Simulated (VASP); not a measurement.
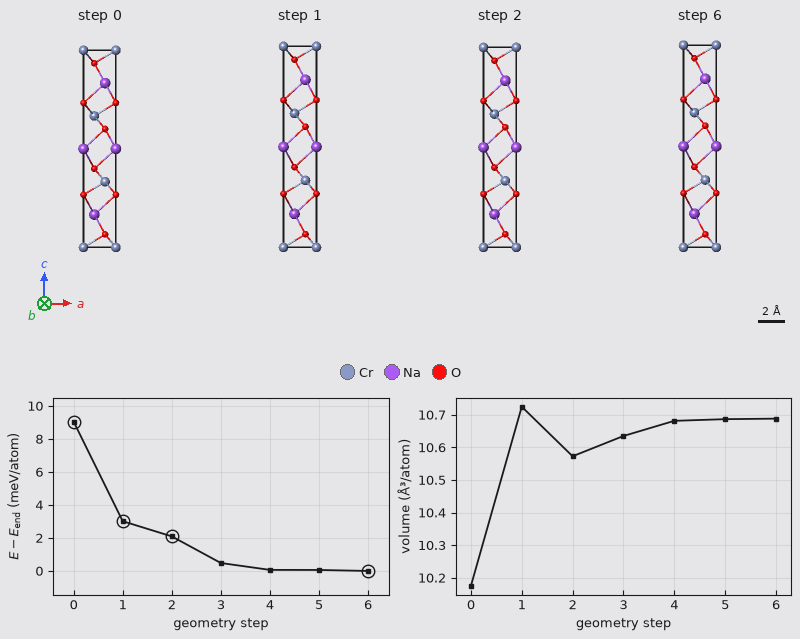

Frames of a relaxation of a crystal of NaCrO$_{2}$ (set up in R-3m), marked on the history of the run. A ball-and-stick model of the conventional cell (3 times the calculation's cell), seen along the b axis. Lengths and directions refer to the drawn axes.

The run lets cell and atoms move.

These are results of VASP 6.6.1, Kohn-Sham DFT of a periodic cell, RPBE with D3, VASP PAW PBE potentials, recommended, not measurements.

Input file:
```
SYSTEM = NaCrO2
  ALGO = Normal
  EDIFF = 1E-6
  EDIFFG = -0.01
  ENCUT = 600
  GGA = RP
  IBRION = 2
  ISIF = 3
  ISMEAR = -1
  ISPIN = 2
  IVDW = 11
  LASPH = .TRUE.
  LCHARG = .FALSE.
  LMAXMIX = 4
  LORBIT = 11
  LREAL = .FALSE.
  LWAVE = .FALSE.
  MAGMOM = 3 0 0 0
  NELM = 120
  NSW = 40
  PREC = Accurate
  SIGMA = 0.05
```

Command:
```bash
cat potpaw_PBE.64/Cr_pv/POTCAR potpaw_PBE.64/Na_pv/POTCAR potpaw_PBE.64/O/POTCAR > POTCAR
mpirun -np 1 vasp_std > vasp.out
```

Q: Describe the path.

A: The run was cut off at its time limit before it had confirmed the relaxation, so the last structure need not be the relaxed one. Over 6 geometry steps the energy falls by 9.0 meV per atom. Largest force component: 0.02 eV/Å at the start, 0.0032 eV/Å at the end. The pressure goes from 5.77 to 0.08 GPa. The largest moves relative to the cell, 0.023 Å, are those of O atoms. Na and Cr stay in place. The drawn cell changes as follows: a = b 2.991 → 3.027 Å (+1.2 %), c 15.762 → 16.167 Å (+2.6 %); the volume changes by +5.0 %. Near-neighbour distances that change, for instance: Na–O 2.344 → 2.402 Å, Na–Na 2.991 → 3.027 Å, Cr–O 2.017 → 2.037 Å. The space group stays R-3m (No. 166). From step 0 to 1: volume +5.4 %, energy −6.0 meV per atom. From step 1 to 2: volume −1.4 %, energy −0.9 meV per atom. From step 2 to 6: O atoms move most (0.02 Å), volume +1.1 %, energy −2.1 meV per atom.

Time and hardware: the RPBE+D3 cell relaxation behind this (4 atoms in its input) was stopped at its time limit after 56 min of wall time on one MPI rank of Intel Xeon Platinum 8259CL (Skylake/Cascade Lake). The host was shared with other jobs.
